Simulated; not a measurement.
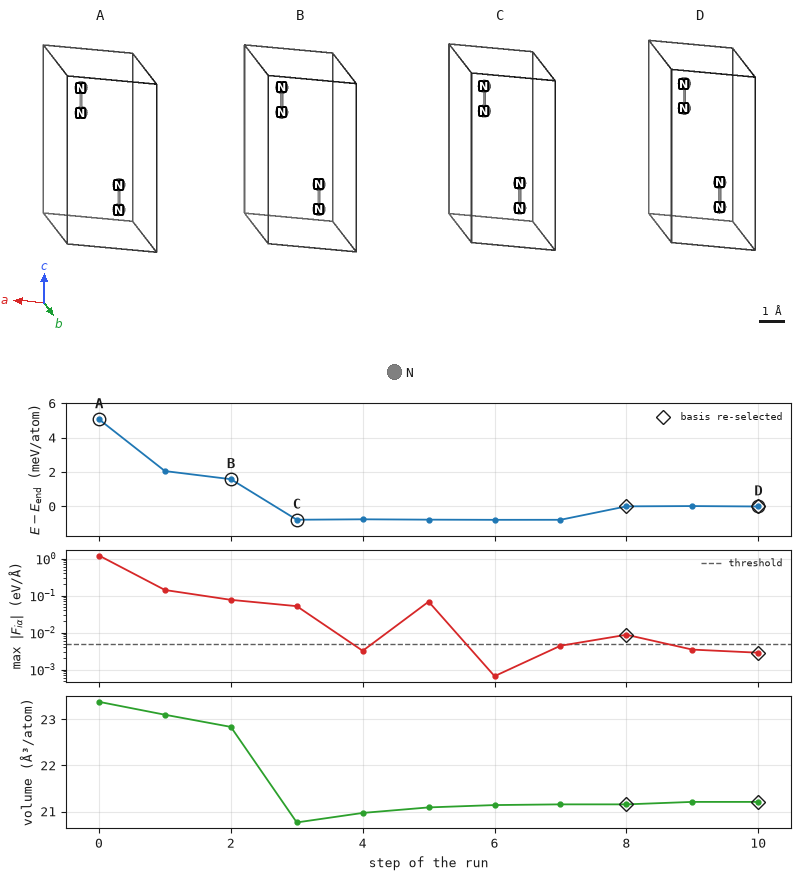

Frames of a relaxation of solid N (built on the database structure type), marked on the history of the run. The picture is a ball-and-stick view of the cell of the calculation, seen from a free direction.

These are results of DFT, r2SCAN+rVV10, plane waves, PAW, not measurements. (plane-wave cutoff 500 eV; k-point mesh 12 × 12 × 4; occupations fermi dirac; smearing width 0.02 eV; no spin polarisation; cell and atoms relaxed; force threshold 0.005 eV/Å)

Describe the path.

The largest moves relative to the cell, 0.021 Å, are those of N atoms. Cell: a = b 3.817 → 3.580 Å (−6.2 %), c 7.415 → 7.642 Å (+3.1 %). Volume −9.3 %. Some distances before and after: N–N 1.102 → 1.094 Å. The space group stays P6_3/mmc (No. 194). After 8 accepted moves (10 points after the start) the energy has fallen by 5.1 meV per atom. The largest force component goes from 1.2 to 0.0029 eV/Å. The pressure goes from −1.66 to 0.00 GPa. At 2 points the geometry stayed and the basis and grid were re-selected for the new cell (energy shift of 0.8 meV per atom at most each time). Energy changes below include the shifts from bases selected anew. From step 0 to 2: volume −2.3 %, energy −3.5 meV per atom. From step 2 to 3: volume −9.1 %, energy −2.4 meV per atom. From step 3 to 10: volume +2.1 %, energy +0.8 meV per atom.

| step | E − E(0), meV/atom | largest force component, eV/Å | pressure, GPa | volume, Å³/atom | note |
| --- | --- | --- | --- | --- | --- |
| 0 | 0.00 | 1.2095 | -1.66 | 23.383 |  |
| 1 | -3.01 | 0.1417 | 0.05 | 23.102 |  |
| 2 | -3.48 | 0.0768 | -0.02 | 22.838 |  |
| 3 | -5.84 | 0.0518 | -0.01 | 20.763 |  |
| 4 | -5.82 | 0.0032 | 0.03 | 20.969 |  |
| 5 | -5.84 | 0.0686 | 0.11 | 21.089 |  |
| 6 | -5.85 | 0.0007 | 0.00 | 21.140 |  |
| 7 | -5.84 | 0.0044 | 0.01 | 21.155 |  |
| 8 | -5.06 | 0.0087 | 0.02 | 21.155 | same geometry, new basis |
| 9 | -5.05 | 0.0035 | 0.00 | 21.209 |  |
| 10 | -5.07 | 0.0029 | 0.00 | 21.209 | same geometry, new basis |

The r2SCAN+rVV10 relaxation behind this (4 atoms in its input) took 64 s of wall time on 2 threads of Arm Neoverse V1, with a peak memory of 0.69 GiB. The command was `dft run input.yaml --threads 2 --pin off --max-ram 2211MiB --backend cpu --events-out ev --progress --plain --runs-dir out`. The host was shared with other jobs. The program was a development build.
